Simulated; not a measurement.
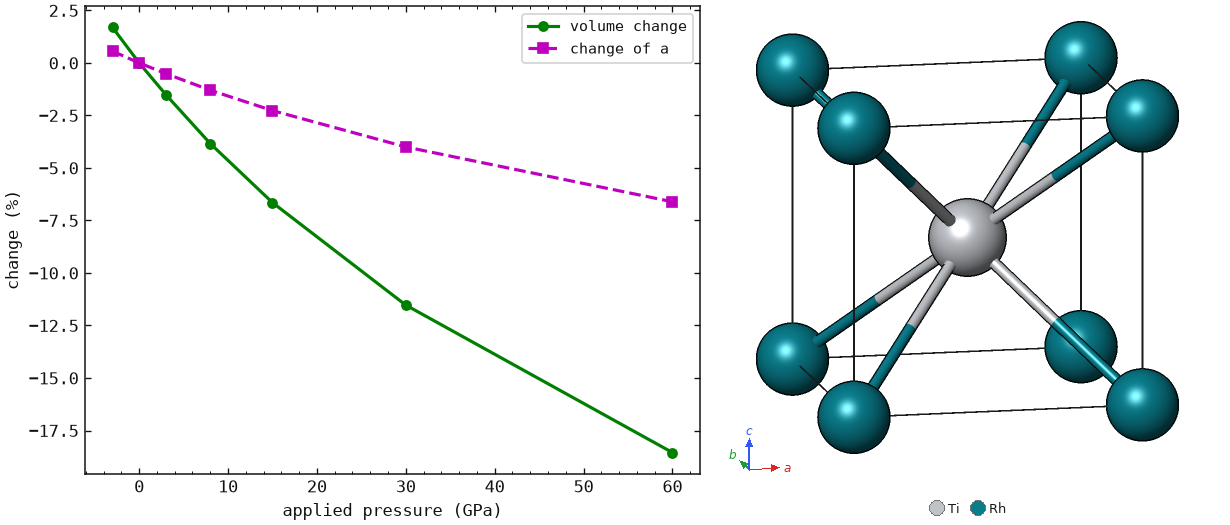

The figure shows the volume change and change of a against applied pressure for TiRh, space group Pm-3m (No. 221). The conventional cell is drawn beside the plot.

Structure:
```cif
data_structure
_symmetry_space_group_name_H-M 'P 1'
_symmetry_Int_Tables_number 1
_cell_length_a 3.1097
_cell_length_b 3.1097
_cell_length_c 3.1097
_cell_angle_alpha 90.000
_cell_angle_beta 90.000
_cell_angle_gamma 90.000
_cell_volume 30.07
loop_
_atom_site_label
_atom_site_type_symbol
_atom_site_fract_x
_atom_site_fract_y
_atom_site_fract_z
_atom_site_occupancy
Ti1 Ti 0.50000 0.50000 0.50000 1
Rh1 Rh 0.00000 0.00000 0.00000 1
```

Computed with an electronic-structure code: volume, enthalpy and cell of a crystal along a series of hydrostatic pressures at zero temperature, keeping its symmetry; changes are against the given cell; the k mesh follows the cell and the gap; plane waves with PAW datasets, Γ-centred k mesh. Level: PBE, no spin polarisation.

wave cutoff 420 eV; occupations Gaussian; k mesh at zero pressure 14×14×14; smearing width at zero pressure 0.1 eV.

The change of b equals the change of a; the change of c equals the change of a.

What does the volume change do across the range?

It falls from 1.69 % at applied pressure −3 GPa to −18.55 % at 60 GPa.

What does the change of a do across the range?

It falls from 0.56 % at applied pressure −3 GPa to −6.61 % at 60 GPa.

The computed values:

| applied pressure (GPa) | volume change (%) | change of a (%) |
| --- | --- | --- |
| −3 | 1.69 | 0.56 |
| 0 | 0.00 | 0.00 |
| 3 | −1.51 | −0.51 |
| 8 | −3.84 | −1.30 |
| 15 | −6.65 | −2.27 |
| 30 | −11.53 | −4.00 |
| 60 | −18.55 | −6.61 |

Timing: 7 timed runs behind this (inputs of 2 atoms) took 8.9 to 19 s of wall time each (median 17 s), on 1 to 2 threads of Arm Neoverse V1 (where recorded). Among them: PBE cell relaxation, 8.9 s on 2 threads. Some hosts were shared, and the program was a development build.
